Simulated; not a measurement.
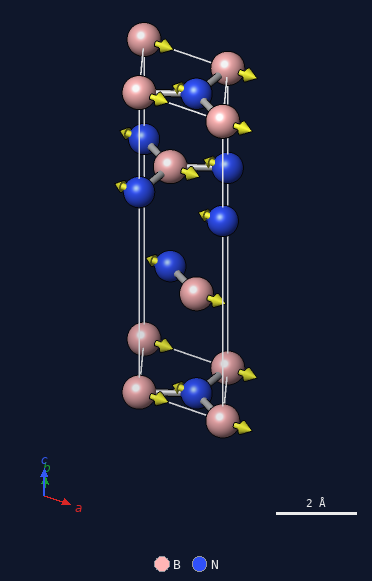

Lattice vibrations of a crystal of BN relaxed at 6 GPa, at the zone centre. The optical levels lie at 716, 1384 (×2) cm⁻¹. One mode is drawn. The yellow arrows give the relative displacements of the atoms. A ball-and-stick model of the conventional cell (3 times the calculation's cell), seen from a free direction. Lengths and directions refer to the drawn axes.

Method: DFT PBE+D3(BJ), scalar-relativistic, plane waves, PAW. (plane-wave cutoff 420 eV; k-point mesh 12 × 12 × 12; occupations fixed; target pressure 6 GPa; no spin polarisation)

Frequencies are those without the non-analytic (LO–TO) term.

Which of these frequencies is the drawn mode's?

The level at 1384 cm⁻¹. This is the E mode (doubly degenerate; one member of the set is drawn), the highest optical level, infrared- and Raman-active by symmetry. The B sublattice moves against the N sublattice, along a; it stretches short B–N bonds (1.44 Å); the kinetic energy is shared as B 56 %, N 44 %. Its infrared intensity is 55 (D/Å)²/amu for the set.

Run time: the PBE+D3(BJ) phonon run behind this needed 16 s of wall time on one thread of AMD EPYC 9R45 (Zen 5), with a peak memory of 0.56 GiB. Command: `dft run input.yaml --threads 1 --pin off --max-ram 3072MiB --backend cpu --events-out ev --progress --plain --runs-dir out`. The host was shared, and the program was a development build.
